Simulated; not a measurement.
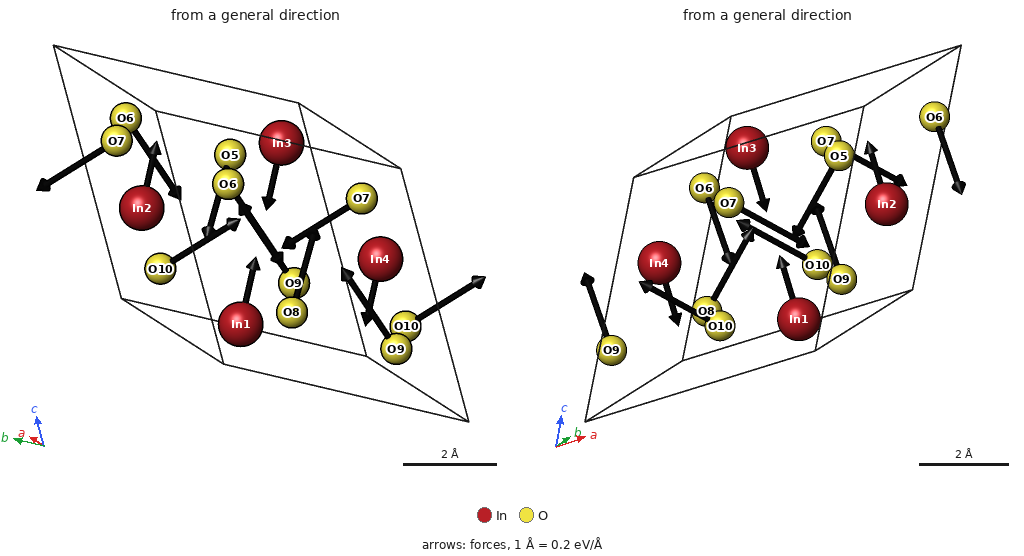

Crystal structure, spheres-only style, seen from two general directions. Atoms at the boundary of the cell (the run's own, in a reduced setting) (the box) are drawn once for each face, edge or corner they touch. The arrows are the computed forces on the atoms.

System: In2O3. Electronic-structure method: DFT LDA, scalar-relativistic, plane waves, PAW. Parameters: 420 eV cutoff, k-points about 0.23 Å⁻¹ apart, Gaussian smearing of 0.05 eV, no spin polarisation.

Has this structure been optimised to equilibrium?

No. The atoms still feel forces of up to about 0.42 eV/Å, far above a usual threshold of 0.01 to 0.03 eV/Å.

The initial geometry was a structure as deposited in the Crystallography Open Database. The cell was then strained or its atoms displaced on purpose. An electronic-structure calculation with the program was run on it.

The LDA single point behind this (10 atoms in its input) took 6.7 s (wall time) on 2 threads of Arm Neoverse V2, with a peak memory of 0.49 GiB. The host was shared, and the program was a development build.
